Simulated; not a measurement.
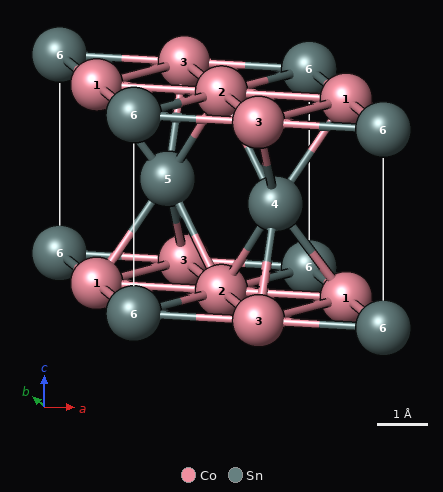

Figure 1. The input geometry (ball-and-stick view of the cell of the calculation, seen slightly off an axis; atoms are numbered from 1 in the order of the input). An atom can appear more than once, as a periodic image. Near neighbours in the periodic cell (some may lie outside the picture): Co has 4 Co at 2.61 Å and 6 Sn at 2.57 to 2.61 Å; Sn has 6 Co at 2.57 to 2.61 Å.

## Run report: CoSn, band-structure calculation

- system: CoSn (6 atoms in the cell)
- method: DFT PBEsol, scalar-relativistic, plane waves, PAW, no spin polarisation

The structure derives from a Materials Project entry. Figures and captions count atoms from 1; the log counts them from 0 in places.

Log
```
scf.n_extra_bands = 15 over 47 filled bands (N_el = 93.0): the run solves 62 bands
Engine: dft, aarch64-unknown-linux-gnu
Pseudopotentials: kind: paw
Pseudopotential: Co, paw, valence charge 17, recommended cutoff 420 eV (normal), Co.paw
Pseudopotential: Sn, paw, valence charge 14, recommended cutoff 420 eV (normal), Sn.paw
Functional definition: PBEsol
  exchange = pbesol_x
  correlation = pbesol_c
Crystal: 6 atoms, lattice volume = 98.356 Å³
Basis set: ecut = 420 eV, 1915 PW (Γ), exchange–correlation on 72×72×60 points (8 copies of the dense FFT grid, shifted against one another)
Bands: 62, of which v1, the nominal top of the filled ones, is band 47 counted from 1 (46 counted from 0)
Symmetry: 24 space group operations
Space group: P6/mmm (ITA 191), of the structure as read, at distance tolerance 4.6e-5 Å
k-points: 95 of 1152
Non-local potential: Co, projectors of the file, l = 0: 3, l = 1: 2, l = 2: 3, l = 3: 1
Non-local potential: Sn, projectors of the file, l = 0: 2, l = 1: 2, l = 2: 2, l = 3: 2
PAW form: soft (Blöchl's): semilocal exchange-correlation on the pseudo side does not see the compensation charge
PAW frozen core: Co, regenerated for the run's functional, and the local potential with it (the file was generated under x = pbe(κ = 0.804, μ = 0.2195149727645171), c = pbe(β = 0.06672455060314922))
PAW frozen core: Sn, regenerated for the run's functional, and the local potential with it (the file was generated under x = pbe(κ = 0.804, μ = 0.2195149727645171), c = pbe(β = 0.06672455060314922))
PAW one-centre angular grid: Co, 590 points (default); XC on 64 Gauss nodes
PAW one-centre angular grid: Sn, 590 points (default); XC on 64 Gauss nodes
Initial density: superposition of atomic densities (neutral atoms: chi_scale 0, normalization atom), corrected by the library's trained network
Initial wavefunctions: pseudopotential atomic-orbital guess
Functional: x = pbesol(κ = 0.804, μ = 0.12345679012345678), c = pbesol(β = 0.046)
SCF iter   1: F=—  HF=-33129.259021 eV  |F-HF|=—  |Δ(HF+E_count)|=         —  Δρ=1.20e-2  dr2=7.17e-2  ethr=1.77e-3  ⟨swp⟩=5.6  Hψ=23055  notcnv=0  defer=311
preconditioner: auto → LDOS  [metal: Δε(μ)=0.034 eV  Ē_g=16.602 eV  σ=0.100 eV  W_gap=0.19  n_scr=26 (ndim 8)  ℏωp=31.1 eV  f_vac=0.012  D(μ)=2.14/eV (n_scr^D=8)  β→1.0]
SCF iter   2: F=—  HF=-33129.288783 eV  |F-HF|=—  |Δ(HF+E_count)|=   2.98e-2  Δρ=2.39e-2  dr2=3.31e-1  ethr=7.71e-5  ⟨swp⟩=2.0  Hψ=11910  notcnv=0  defer=820
SCF iter   3: F=—  HF=-33129.245428 eV  |F-HF|=—  |Δ(HF+E_count)|=   4.34e-2  Δρ=6.72e-3  dr2=3.35e-2  ethr=7.71e-5  ⟨swp⟩=2.0  Hψ=10142  notcnv=0  defer=820
SCF iter   4: F=—  HF=-33129.242121 eV  |F-HF|=—  |Δ(HF+E_count)|=   3.31e-3  Δρ=2.12e-3  dr2=2.79e-3  ethr=3.60e-5  ⟨swp⟩=1.1  Hψ=6289  notcnv=0  defer=621
SCF iter   5: F=—  HF=-33129.241806 eV  |F-HF|=—  |Δ(HF+E_count)|=   3.14e-4  Δρ=2.89e-4  dr2=5.77e-5  ethr=3.00e-6  ⟨swp⟩=2.0  Hψ=6141  notcnv=0  defer=599
SCF iter   6: F=—  HF=-33129.241806 eV  |F-HF|=—  |Δ(HF+E_count)|=   6.50e-7  Δρ=3.69e-5  dr2=8.95e-7  ethr=6.20e-8  ⟨swp⟩=2.0  Hψ=6631  notcnv=0  defer=587
SCF iter   7: F=—  HF=-33129.241806 eV  |F-HF|=—  |Δ(HF+E_count)|=   3.06e-7  Δρ=2.61e-5  dr2=4.70e-7  ethr=1.08e-10  ⟨swp⟩=15.9  Hψ=47993  notcnv=0
SCF iter   8: F=-33129.241806 eV  HF=-33129.241806 eV  |F-HF|=5.92e-9  |Δ(HF+E_count)|=   2.95e-8  Δρ=2.83e-6  dr2=6.18e-9  ethr=1.08e-10  ⟨swp⟩=7.2  Hψ=32642  notcnv=0
SCF 1 converged in 8 iterations: F = -33129.241806 eV  dr2 = 6.18e-9
  greatest PAW one-centre occupation: 1.001 electrons in one spin orbital (limit 2), on the Co atom at site 0 (counted from 0), in its partial waves of l = 1
NSCF: frozen V_eff on 129 k-points
NSCF: frozen V_eff on 259 k-points
SCF converged after 8 iterations
Free energy (F): -33129.241806 eV
Harris-Foulkes:  -33129.241806 eV  (|F-HF|=5.92e-9)
Internal energy: -33129.229605 eV  (E = F + TS)
E sigma→0 (E₀):  -33129.235705 eV
Entropy (-TS):   -0.012201 eV (-2.034 meV/atom)
Fermi energy:    15.244980 eV
--- Per-component energies (eV) ---
  E_band       = -932.497568
  E_kinetic    = 1938.836228
  E_local      = -13204.880863  (includes V_loc(G=0)·N_el)
  E_nonlocal   = 1292.493438
  E_hartree    = 6253.419667
  E_xc         = -1612.994869
  E_vxc        = -907.868622  (∫ρ·V_xc dr)
  E_paw        = -16662.139658  (= ΣΔE_a)
  E_vpaw       = -2557.907319  (= ΣTr[D̂ρ^β])
  E_aug_tail   = 0.000205  (compensation charges beyond the density's cutoff)
  E_ewald      = -11135.383530
  E_core_change = 1.419777  (= ΣΔE_core)
  E_smearing   = -0.012201  (= −TS)
  E_closure    = -0.000000  (closes the sum)
  Σ components = -33129.241806   (vs F -33129.241806, Δ=0.00e0)
--- Forces (eV/Å), atoms counted from 1 ---
  atom   1  Co    -0.00000000    -0.00000000     0.00000000
  atom   2  Co     0.00000000     0.00000000     0.00000000
  atom   3  Co     0.00000000     0.00000000     0.00000000
  atom   4  Sn    -0.00000000    -0.00000000     0.00000000
  atom   5  Sn     0.00000000     0.00000000     0.00000000
  atom   6  Sn    -0.00000000     0.00000000     0.00000000
  max |Σ_I F_I| component: 4.63e-18 eV/Å
--- Stress (GPa, compression-positive) ---
       -0.014049      -0.000000       0.000000
       -0.000000      -0.014049       0.000000
        0.000000       0.000000      -0.022347
  P = ⅓ Tr σ = -0.0168 GPa (-0.168 kbar)
--- Band table (eV; the first three rows and the last of 95) ---
  k-point 0: bands = ["-78.8234", "-78.8078", "-78.8078", "-42.3690", "-42.3262", "-42.3103", "-42.3103", "-42.2797", "-42.2797", "-42.2047", "-42.2047", "-42.1907", "-6.1586", "-6.0485", "-6.0485", "-6.0479", "-6.0479", "-5.9769", "-5.9553", "-5.9553", "-5.9158", "-5.9158", "-5.9024", "-5.9024", "-5.8543", "-5.8543", "-5.8046", "3.6182", "8.4000", "10.0018", "11.0531", "11.0531", "11.7341", "12.1398", "12.5378", "12.5378", "12.6273", "13.1621", "13.1621", "13.6115", "13.6115", "14.8011", "14.8117", "14.8117", "14.8437", "14.8437", "15.7892", "15.9454", "16.6939", "16.6939", "18.2386", "18.9807", "20.5074", "20.5074", "21.3513", "21.9305", "21.9305", "22.3393", "24.1707", "24.1707", "24.5982", "25.0383"]
  k-point 1: bands = ["-78.8234", "-78.8078", "-78.8078", "-42.3689", "-42.3263", "-42.3103", "-42.3103", "-42.2797", "-42.2797", "-42.2047", "-42.2047", "-42.1907", "-6.1554", "-6.0506", "-6.0506", "-6.0471", "-6.0471", "-5.9724", "-5.9668", "-5.9668", "-5.9135", "-5.9135", "-5.8946", "-5.8946", "-5.8541", "-5.8541", "-5.8033", "3.7584", "8.2851", "9.8956", "11.2073", "11.2073", "11.4497", "11.9525", "12.5674", "12.5674", "12.9325", "13.1614", "13.1614", "13.6309", "13.6309", "14.7926", "14.8131", "14.8131", "14.8292", "14.8292", "15.7893", "15.9297", "16.4751", "16.4751", "18.4085", "19.0415", "19.9150", "20.1005", "20.1005", "21.1121", "21.1121", "23.9958", "25.3694", "25.3694", "25.3798", "25.3798"]
  k-point 2: bands = ["-78.8234", "-78.8078", "-78.8078", "-42.3687", "-42.3267", "-42.3102", "-42.3102", "-42.2797", "-42.2797", "-42.2047", "-42.2047", "-42.1907", "-6.1477", "-6.0558", "-6.0558", "-6.0451", "-6.0451", "-5.9879", "-5.9879", "-5.9614", "-5.9072", "-5.9072", "-5.8825", "-5.8825", "-5.8543", "-5.8543", "-5.8004", "4.1729", "7.8012", "9.6959", "10.7184", "11.6534", "11.6534", "12.4700", "12.6321", "12.6321", "13.1035", "13.1585", "13.1585", "13.6964", "13.6964", "14.7722", "14.7962", "14.7962", "14.8140", "14.8140", "15.7227", "15.7895", "15.8224", "15.8224", "17.5878", "18.3548", "19.3030", "19.3030", "20.1897", "20.1897", "20.9033", "26.1486", "26.1486", "26.1908", "27.3873", "27.3873"]
  k-point 94: bands = ["-78.8156", "-78.8156", "-78.8078", "-42.3187", "-42.3187", "-42.3102", "-42.3085", "-42.3085", "-42.2446", "-42.2404", "-42.2137", "-42.2137", "-6.1482", "-6.1305", "-6.0496", "-6.0496", "-6.0242", "-6.0242", "-5.9952", "-5.9317", "-5.9317", "-5.8789", "-5.8789", "-5.8436", "-5.8161", "-5.8161", "-5.8024", "7.1228", "7.1228", "7.6975", "9.6376", "9.6376", "10.0316", "12.5823", "12.5823", "13.0924", "13.0924", "13.3229", "13.7583", "13.7583", "14.2555", "14.2903", "14.4495", "14.4495", "14.6286", "14.6286", "14.7633", "15.1402", "16.5583", "18.7888", "18.7888", "18.8095", "18.8095", "19.9394", "22.9070", "25.0017", "25.0017", "25.4420", "25.4420", "25.5325", "26.0333", "26.6326"]
--- Löwdin populations: 6 sites ---
  site symbol       q [e]
     0     Co     16.6728
     1     Co     16.6728
     2     Co     16.6728
     3     Sn     14.1487
     4     Sn     14.1487
     5     Sn     14.0971
  spilling = 0.006313 (of n_electrons = 93.000000)
--- Bader charges: 6 sites ---
  site symbol  charge [e]  shift [e]
     0     Co     -0.3446     0.0005
     1     Co     -0.3445     0.0005
     2     Co     -0.3446     0.0005
     3     Sn      0.3082     0.0009
     4     Sn      0.3082     0.0009
     5     Sn      0.4172     0.0001
  estimated error of the sums over rays = 7.6e-4 e
```

File bader_charges.tsv
```
# site	symbol	x_ang	y_ang	z_ang	partial_charge_e	electrons	volume_ang3	relative_density_drop	shared_charge_e	partial_wave_shift_e
# quadrature_error_electrons = 7.6e-4
0	Co	-1.3049	2.2602	0.0000	-0.34456	27.34456	12.84	-	-0.34456	0.00054
1	Co	1.3049	2.2602	0.0000	-0.34452	27.34452	12.84	-	-0.34452	0.00054
2	Co	2.6099	0.0000	0.0000	-0.34456	27.34456	12.84	-	-0.34456	0.00054
3	Sn	2.6099	1.5068	2.0842	0.30822	49.69178	19.13	-	0.30822	0.00087
4	Sn	0.0000	3.0136	2.0842	0.30824	49.69176	19.13	-	0.30824	0.00087
5	Sn	0.0000	0.0000	0.0000	0.41718	49.58282	21.57	-	0.41718	0.00011
```

File populations.tsv
```
# site	symbol	l	j	q
# orbitals = lowdin
# n_electrons = 93.000000
# spilling = 0.006313
0	Co	0_3S	-	1.976022
0	Co	0_4S	-	0.570156
0	Co	1_3P	-	5.994496
0	Co	2_3D	-	8.132120
1	Co	0_3S	-	1.976022
1	Co	0_4S	-	0.570156
1	Co	1_3P	-	5.994496
1	Co	2_3D	-	8.132120
2	Co	0_3S	-	1.976022
2	Co	0_4S	-	0.570156
2	Co	1_3P	-	5.994496
2	Co	2_3D	-	8.132120
3	Sn	0_5S	-	1.419531
3	Sn	1_5P	-	2.739827
3	Sn	2_4D	-	9.989333
4	Sn	0_5S	-	1.419531
4	Sn	1_5P	-	2.739827
4	Sn	2_4D	-	9.989333
5	Sn	0_5S	-	1.549833
5	Sn	1_5P	-	2.554132
5	Sn	2_4D	-	9.993120
```

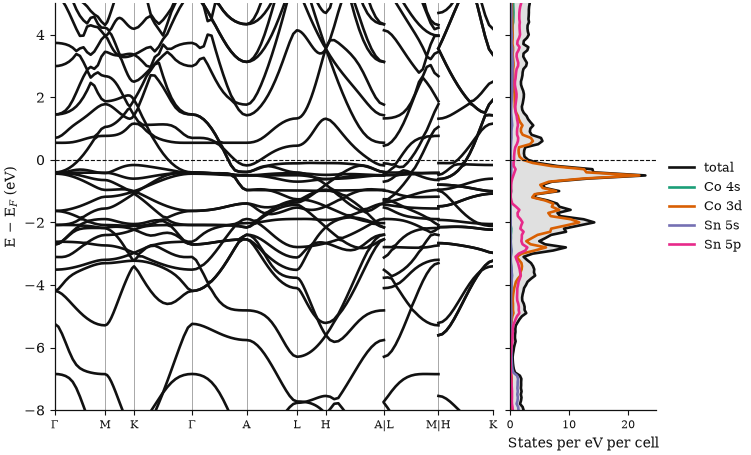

Figure 2. Band structure along Γ–M–K–Γ–A–L–H–A|L–M|H–K and density of states (projected on Löwdin-orthogonalised atomic shells), with energies from the Fermi level. Bands cross the Fermi level: a metal at this level of theory.

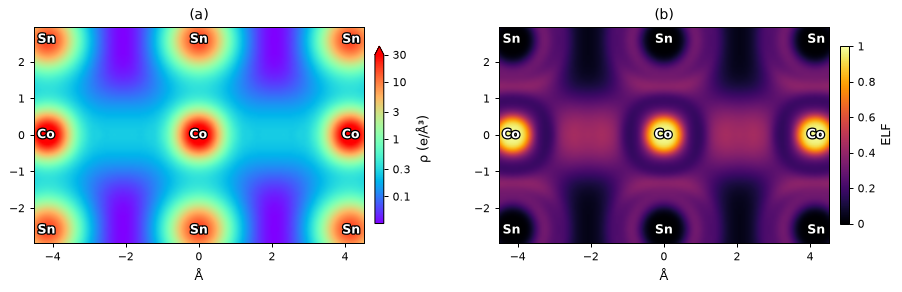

Figure 3. (a) valence charge density (pseudo); (b) ELF on the (11̄0) plane of the conventional cell. Away from the nuclei the density in this plane falls to 0.03 e/Å³ at its lowest. The strong features right at Co lie inside the PAW spheres (semicore, d or f shells) and say nothing about bonding. In a PAW calculation such maps are meaningful between the atoms, not at the nuclei.

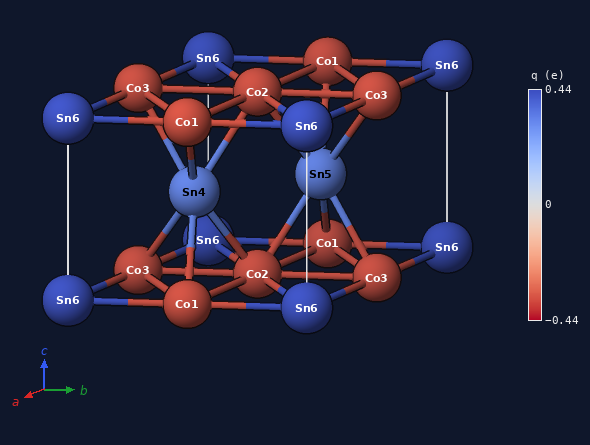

Figure 4. Bader charges, as the colour of each atom (ball-and-stick view of the cell of the calculation, seen at an oblique angle; atoms are numbered from 1 in the order of the input). By element: Co −0.34 and Sn +0.31 to +0.42 e.

The run was set up as follows.

Input
```yaml
crystal:
  lattice:
    - [5.2197158249, 0.0, 0.0]
    - [-2.6098579124, 4.5204065049, 0.0]
    - [0.0, 0.0, 4.1684718843]
  atoms:
    - { symbol: Co, position: [0.0, 0.5, 0.0] }
    - { symbol: Co, position: [0.5, 0.5, 0.0] }
    - { symbol: Co, position: [0.5, 0.0, 0.0] }
    - { symbol: Sn, position: [0.6666666667, 0.3333333333, 0.5] }
    - { symbol: Sn, position: [0.3333333333, 0.6666666667, 0.5] }
    - { symbol: Sn, position: [0.0, 0.0, 0.0] }
basis:
  ecutwfc: 420
kpoints:
  mp_grid: { grid: [12, 12, 8] }
  band_path:
    path:
      - [[0.0, 0.0, 0.0], [0.5, 0.0, 0.0], [0.33333333, 0.33333333, 0.0], [0.0, 0.0, 0.0], [0.0, 0.0, 0.5], [0.5, 0.0, 0.5], [0.33333333, 0.33333333, 0.5], [0.0, 0.0, 0.5]]
      - [[0.5, 0.0, 0.5], [0.5, 0.0, 0.0]]
      - [[0.33333333, 0.33333333, 0.5], [0.33333333, 0.33333333, 0.0]]
    npoints: 14
hamiltonian:
  xc: pbesol
scf:
  occupations: { method: gaussian, width: 0.1 }
  n_extra_bands: 15
output:
  forces: true
  stress: true
  eigenvalues: true
  populations: true
  dos: { projected: true, de: 0.02, nscf_kmesh: { grid: [18, 18, 12] } }
  bader: true
  write_density: true
  write_potential: true
  elf: true
  volumetric_format: npy
```

Run as:
```bash
dft run input.yaml --threads 2 --pin off --max-ram 5120MiB --backend cpu --events-out ev --progress --plain --runs-dir out
```

Results in brief

| quantity | value |
| --- | --- |
| outcome | converged |
| space group (tolerance 0.01 Å) | P6/mmm (191) |
| electrons treated | 93 |
| free energy | −33129.2418 eV |
| Fermi energy | 15.245 eV |
| gap on the k-point mesh | none (metallic) |
| pressure | −0.02 GPa |
| largest force (length of the vector) | under 0.001 eV/Å |
| hardware | 2 threads of Arm Neoverse V1, 24 GiB of memory available, shared host |
| wall time | 94 s (CPU time 3.1 min) |
| peak memory | 1.1 GiB |

The run has no spin polarisation, so a magnetic state may lie lower.
